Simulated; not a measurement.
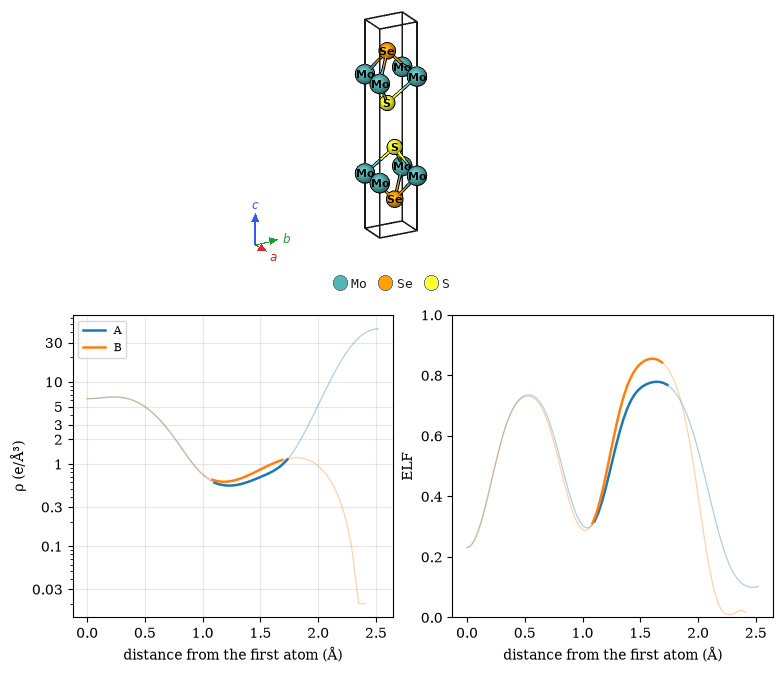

Figure 1: MoSeS. Valence charge density (pseudo) and ELF along straight lines between neighbouring atoms. Thin, pale parts lie inside the atomic spheres. The structure is drawn too.

Space group P-3m1; a cell that goes back to a database of computed crystals (as listed there, or changed since), not necessarily the ambient phase; started from the database structure prototype, which need not be the ambient phase; not relaxed (largest force 0.4 eV/Å); computed pressure about −2 GPa in this cell; computed without spin polarisation.

Method: DFT, HSE06, plane waves, PAW.

Core electrons are frozen (PAW), and the valence fields are smoothed inside the atomic spheres.

**Which curve belongs to which contact (Mo–S and Mo–Se)? The first atom named is at distance zero.**

Curve A: Mo–Se (2.52 Å): the density is about 0.55 e/Å³ at the midpoint; the ELF is about 0.50 at the midpoint. Curve B: Mo–S (2.41 Å): ρ is about 0.61 e/Å³ halfway; the ELF peaks at about 0.85 in the valence shell of S, 0.8 Å from its nucleus, and is about 0.50 at the midpoint.

Cost: the HSE06 single point behind this (6 atoms in its input) took 65 s of wall time on 4 threads of Arm Neoverse N1, with a peak memory of 2.4 GiB. Command: `dft run input.yaml --threads 4 --pin off --max-ram 4608MiB --backend cpu --events-out ev --progress --plain --runs-dir out`. The host was shared with other jobs. The program was a development build.
